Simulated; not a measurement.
**Band-structure calculation, with input and output: HgTe (part 2 of 2)**

The same run, continued: HgTe (6 atoms in the cell); DFT, HSE06, plane waves, PAW, no spin polarisation; cutoff 420 eV, 6×6×2 k-mesh, fixed occupations. The structure derives from a Materials Project entry. The geometry comes from this level: r2scan-rvv10 (a point of a series of strains). It belongs to a series of runs on one base structure; here: uniaxial_x strain +1.9%.

Geometry of the input (Å; fractional positions):
```
4.6507  0.0000  0.0000
-2.3253  3.9517  0.0000
0.0000  0.0000  10.2917
Hg 0.6762  0.6756  -0.0003
Hg 0.3258  0.0000  0.6667
Hg 0.0006  0.3244  0.3336
Te 0.5226  0.5263  0.4996
Te 0.4786  0.0000  0.1667
Te -0.0038  0.4737  0.8337
```

**Output, continued**
```
  k-point 0: bands = ["-110.4613", "-110.4613", "-110.4395", "-57.7166", "-57.7166", "-57.6955", "-57.6115", "-57.6115", "-57.6036", "-57.6035", "-57.5890", "-57.5824", "-29.8492", "-29.8413", "-29.8332", "-29.8326", "-29.8256", "-29.8255", "-29.7522", "-29.7362", "-29.7362", "-29.7097", "-29.6989", "-29.6911", "-29.6910", "-29.6807", "-29.6805", "-3.9204", "-2.9205", "-2.9196", "0.7787", "0.7838", "0.9988", "0.9990", "1.0173", "1.1233", "1.2259", "1.2376", "1.2397", "1.3725", "1.3748", "1.4117", "1.4431", "1.4508", "1.4789", "4.2772", "4.2946", "7.4105", "7.6550", "7.8342", "7.9236", "8.9526", "8.9595", "8.9831", "10.2851", "12.0114", "12.0954", "13.1094", "13.1430"]
  k-point 1: bands = ["-110.4613", "-110.4613", "-110.4395", "-57.7166", "-57.7165", "-57.6955", "-57.6115", "-57.6115", "-57.6036", "-57.6035", "-57.5890", "-57.5824", "-29.8492", "-29.8413", "-29.8332", "-29.8326", "-29.8256", "-29.8255", "-29.7522", "-29.7362", "-29.7362", "-29.7097", "-29.6989", "-29.6911", "-29.6910", "-29.6807", "-29.6806", "-3.6489", "-3.6288", "-2.4020", "0.4679", "0.9195", "0.9252", "1.0247", "1.1486", "1.1558", "1.1675", "1.2320", "1.2391", "1.3745", "1.3766", "1.4119", "1.4201", "1.4755", "1.4883", "3.6311", "5.9845", "6.0062", "7.7732", "7.7988", "7.8947", "8.8583", "8.9030", "9.1939", "11.2959", "11.3436", "11.8903", "12.6976", "13.9177"]
  k-point 2: bands = ["-110.4613", "-110.4613", "-110.4395", "-57.7165", "-57.7165", "-57.6954", "-57.6115", "-57.6114", "-57.6036", "-57.6035", "-57.5890", "-57.5823", "-29.8492", "-29.8413", "-29.8334", "-29.8325", "-29.8256", "-29.8254", "-29.7521", "-29.7361", "-29.7361", "-29.7096", "-29.6989", "-29.6911", "-29.6910", "-29.6808", "-29.6804", "-3.7618", "-2.8960", "-2.8572", "0.7581", "0.7665", "1.0014", "1.0539", "1.1359", "1.1464", "1.2378", "1.2436", "1.2750", "1.3516", "1.3874", "1.4308", "1.4603", "1.4781", "1.4977", "4.2798", "4.4329", "6.0847", "6.9312", "7.6623", "7.8865", "8.1036", "8.5569", "9.0012", "11.0092", "11.9324", "12.2385", "12.8140", "13.5224"]
  k-point 25: bands = ["-110.4613", "-110.4612", "-110.4395", "-57.7164", "-57.7163", "-57.6953", "-57.6114", "-57.6113", "-57.6035", "-57.6035", "-57.5889", "-57.5823", "-29.8493", "-29.8410", "-29.8333", "-29.8323", "-29.8256", "-29.8253", "-29.7520", "-29.7360", "-29.7359", "-29.7096", "-29.6987", "-29.6910", "-29.6909", "-29.6807", "-29.6804", "-3.1160", "-3.0123", "-2.6287", "0.5546", "1.0352", "1.0957", "1.1170", "1.1736", "1.2381", "1.2762", "1.3107", "1.3316", "1.3944", "1.4364", "1.4777", "1.5011", "1.6004", "1.8695", "3.7078", "4.1395", "4.7330", "5.8745", "6.3461", "6.8433", "7.0946", "7.8461", "8.5339", "11.0839", "11.5318", "12.0322", "13.3899", "14.0366"]
```

**File v_z.tsv**
```
# z_ang	v_es[eV]	v_tot[eV]
# format = dft-planar-average/11
# xc	hse06
# density_cutoff_ev	1680
# datasets	Hg=:simpson_from_first_knot:soft:fock:shift=0	Te=:simpson_from_first_knot:soft:fock:shift=0
# lattice	4.650695029	-0.000000000	0.000000000
# lattice	-2.325347515	3.951746508	0.000000000
# lattice	0.000000000	0.000000000	10.291696497
# sites	6
# site	80	1.573740706	2.669834594	-0.003020607
# site	80	1.515122358	-0.000000000	6.861130998
# site	80	-0.751606809	1.281911914	3.433586106
# site	52	1.206421972	2.079967270	5.142110492
# site	52	2.225942345	-0.000000000	1.715282749
# site	52	-1.118925543	1.871779238	8.580151504
0.000000	4.972854e0	-3.238294e0
0.142940	5.093954e0	-3.078667e0
0.285880	5.456954e0	-2.615372e0
0.428821	6.061723e0	-1.866464e0
0.571761	6.843856e0	-9.239087e-1
0.714701	7.512129e0	-1.062006e-1
0.857641	7.866620e0	3.581511e-1
1.000582	8.059176e0	5.849045e-1
1.143522	8.410740e0	8.653833e-1
1.286462	9.158560e0	1.477879e0
1.429402	1.016571e1	2.360316e0
1.572343	1.105123e1	3.169849e0
1.715283	1.140545e1	3.501339e0
1.858223	1.105123e1	3.169849e0
2.001163	1.016571e1	2.360316e0
2.144103	9.158560e0	1.477879e0
2.287044	8.410740e0	8.653833e-1
2.429984	8.059176e0	5.849045e-1
2.572924	7.866620e0	3.581511e-1
2.715864	7.512129e0	-1.062006e-1
2.858805	6.843856e0	-9.239087e-1
3.001745	6.061723e0	-1.866464e0
3.144685	5.456954e0	-2.615372e0
3.287625	5.093954e0	-3.078667e0
3.430565	4.972854e0	-3.238294e0
3.573506	5.080000e0	-3.104108e0
3.716446	5.427280e0	-2.667164e0
3.859386	6.014443e0	-1.944515e0
4.002326	6.778124e0	-1.025334e0
4.145267	7.433680e0	-2.223613e-1
4.288207	7.798878e0	2.526711e-1
4.431147	8.024139e0	5.145967e-1
4.574087	8.407763e0	8.314391e-1
4.717028	9.177238e0	1.471019e0
4.859968	1.019476e1	2.369361e0
5.002908	1.107665e1	3.180710e0
5.145848	1.141733e1	3.503644e0
5.288788	1.104863e1	3.162010e0
5.431729	1.015710e1	2.350216e0
5.574669	9.154944e0	1.475638e0
5.717609	8.420002e0	8.768101e-1
5.860549	8.080103e0	6.065139e-1
6.003490	7.890752e0	3.814978e-1
6.146430	7.531090e0	-8.800634e-2
6.289370	6.856017e0	-9.116187e-1
6.432310	6.074723e0	-1.852849e0
6.575251	5.474984e0	-2.595079e0
6.718191	5.117582e0	-3.049039e0
6.861131	5.002862e0	-3.197177e0
7.004071	5.117582e0	-3.049039e0
7.147011	5.474984e0	-2.595079e0
7.289952	6.074723e0	-1.852849e0
7.432892	6.856017e0	-9.116187e-1
7.575832	7.531090e0	-8.800634e-2
7.718772	7.890752e0	3.814978e-1
7.861713	8.080103e0	6.065139e-1
8.004653	8.420002e0	8.768101e-1
8.147593	9.154944e0	1.475638e0
8.290533	1.015710e1	2.350216e0
8.433474	1.104863e1	3.162010e0
8.576414	1.141733e1	3.503644e0
8.719354	1.107665e1	3.180710e0
8.862294	1.019476e1	2.369361e0
9.005234	9.177238e0	1.471019e0
9.148175	8.407763e0	8.314391e-1
9.291115	8.024139e0	5.145967e-1
9.434055	7.798878e0	2.526711e-1
9.576995	7.433680e0	-2.223613e-1
9.719936	6.778124e0	-1.025334e0
9.862876	6.014443e0	-1.944515e0
10.005816	5.427280e0	-2.667164e0
10.148756	5.080000e0	-3.104108e0
```

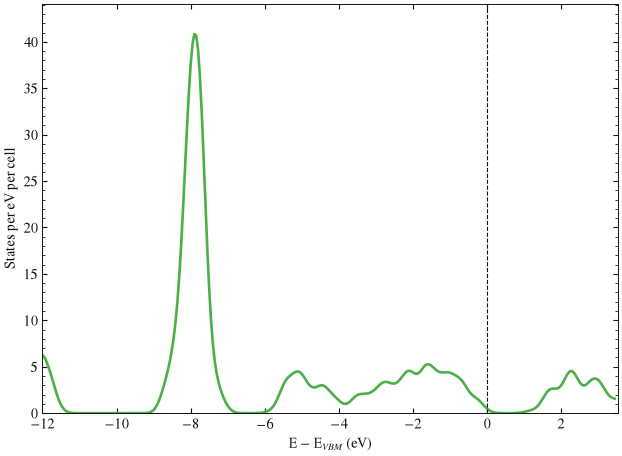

*Density of states (the curve is built from the levels of the k mesh with Gaussians 0.4 eV wide, which also blur the band edges), with energies from the valence-band top.*

There is a gap of 1.09 eV on the k-point mesh. Small ripples come from the finite k-point mesh.

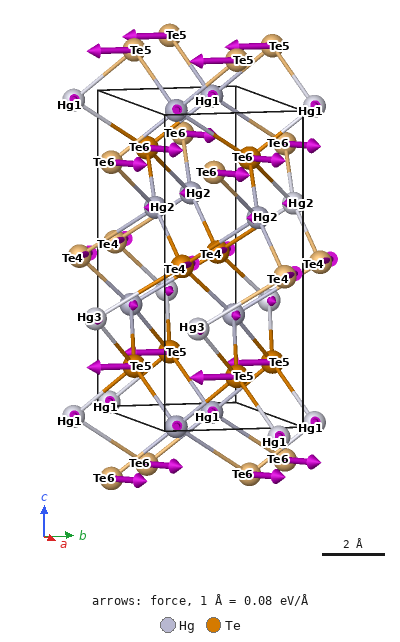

*Forces on the atoms as pink arrows (ball-and-stick view of the cell 2 times as large as that of the calculation, set on its symmetry axes, seen slightly off an axis; neighbours outside the cell are drawn fainter; atoms are numbered from 1 in the order of the input).*

The largest act on all 3 Te atoms (0.13 eV/Å). The geometry is not a stationary point of this energy.

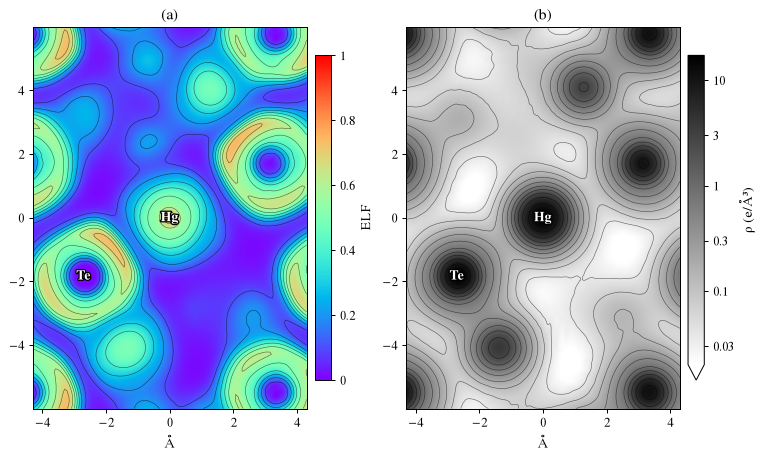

*(a) ELF; (b) valence charge density (pseudo) on the (011) plane of the conventional cell.*

Away from the nuclei the density in this plane falls to 0.02 e/Å³ at its lowest. The strong features right at Hg lie inside the PAW spheres (semicore, d or f shells) and say nothing about bonding. In a PAW calculation such maps are meaningful between the atoms, not at the nuclei.

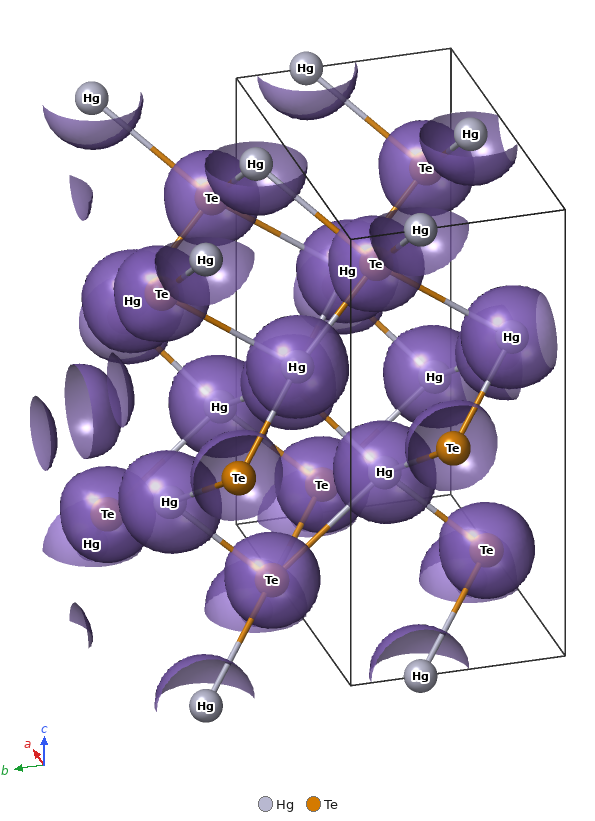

*Isosurface of the valence charge density (pseudo) at 0.6 e/Å³ (purple), seen at an oblique angle. Sticks mark near contacts. The outline is the cell set on symmetry axes.*

At this value the density breaks into separate islands; it holds about 75 % of the electrons treated as valence (semicore included). It is pinched off along the Hg–Te (2.72 Å) contacts. On the grid the lowest density along these lines, outside the cores, is 0.46 e/Å³ (Hg–Te, 2.72 Å).

**Key numbers**

| quantity | value |
| --- | --- |
| outcome | converged |
| space group (tolerance 0.01 Å) | C2 (5) |
| electrons treated | 108 |
| free energy | −62404.2626 eV |
| Fermi energy | 9.194 eV |
| gap on the k-point mesh | 1.09 eV |
| pressure | 0.46 GPa |
| largest force (length of the vector) | 0.129 eV/Å |
| wall time | 4.2 min (CPU time 15 min) |
| peak memory | 4.1 GiB |

**Remarks**

The program warns: the exchange loop's threshold is looser than advised for the stress; the SCF threshold is looser than advised for the printed stress. Spin–orbit coupling is left out, which matters for Hg.

Hardware used: 4 threads of Intel Xeon Platinum 8375C (Ice Lake). The host was shared, and the program was a development build.
